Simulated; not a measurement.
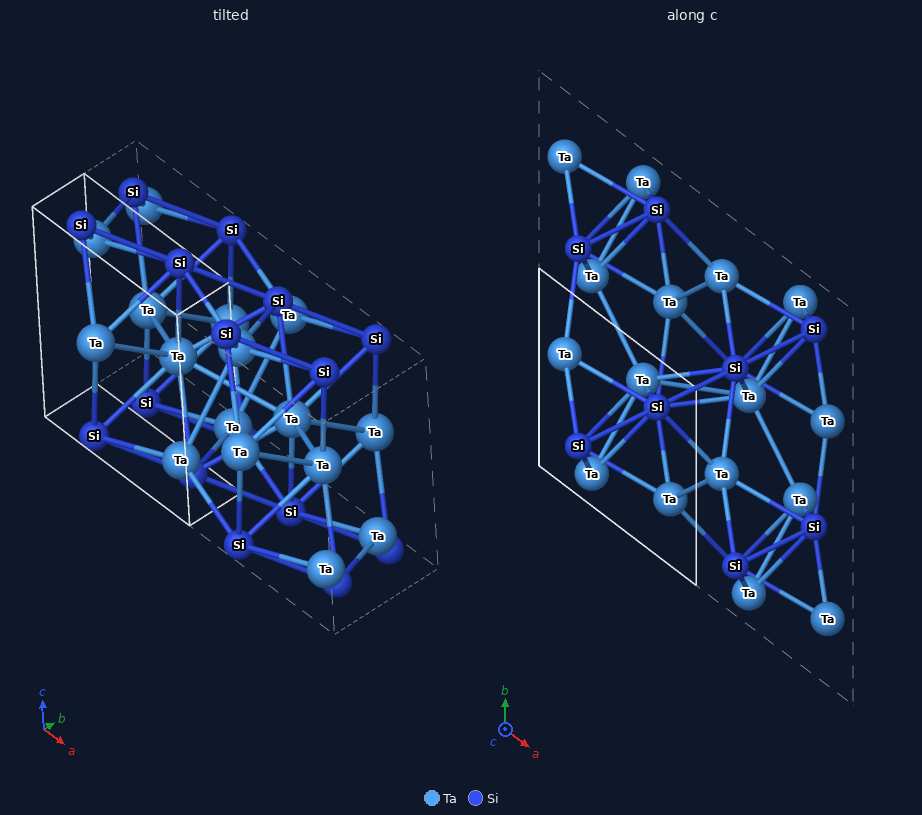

The figure gives a ball-and-stick picture of the atoms, viewed slightly off an axis and along the c axis. The solid frame is a single simulation cell within a 2×2×1 block.

Here is the input:
```yaml
crystal:
  lattice:
    - [-3.1303753497, 3.1303753497, 2.5247022099]
    - [3.1303753497, -3.1303753497, 2.5247022099]
    - [3.1303753497, 3.1303753497, -2.5247022099]
  atoms:
    - { symbol: Ta, position: [0.6635845215, 0.8364154785, 0.5] }
    - { symbol: Ta, position: [0.8364154785, 0.3364154785, 0.1728309569] }
    - { symbol: Ta, position: [0.3364154785, 0.1635845215, 0.5] }
    - { symbol: Ta, position: [0.1635845215, 0.6635845215, 0.8271690431] }
    - { symbol: Si, position: [0.25, 0.25, 0.0] }
    - { symbol: Si, position: [0.75, 0.75, 0.0] }
basis:
  ecutwfc: 500
kpoints:
  mp_grid: { grid: [12, 12, 12] }
hamiltonian:
  xc: r2scan
scf:
  occupations: { method: gaussian, width: 0.15 }
output:
  forces: true
  stress: true
  eigenvalues: true
  write_density: true
  write_potential: true
  elf: true
  volumetric_format: npy
```
Run as:
```sh
dft run input.yaml --threads 1 --pin off --max-ram 2560MiB --backend cpu --events-out ev --progress --plain --runs-dir out
```

Computational set-up: unnamed code, DFT r2SCAN, scalar-relativistic, plane waves, PAW, a 500 eV plane-wave basis, a 12×12×12 k-point grid, Gaussian smearing of 0.15 eV, no spin polarisation.

What does the calculation say: metal or gapped?

No gap: in this calculation bands cross the Fermi level.

Would the cell expand or shrink if it could?

The computed pressure is -6.5 GPa (stretched: it would shrink). The stress isn't hydrostatic: its largest component is 7.5 GPa in size.

The structure was taken from a structure listed in the Materials Project. The cell was then strained or its atoms displaced on purpose. A calculation with the program used it as input.

At this level of theory the run's own cell isn't at rest (stretched, at -6 GPa), so its distances can differ from those at equilibrium, the more so the softer the solid.

A run of the r2SCAN single point behind this (6 atoms in its input) needed 1.7 min of wall time on one thread of Arm Neoverse V1, with a peak memory of 0.94 GiB. The host was shared, so the time is rough. The program was a development build.
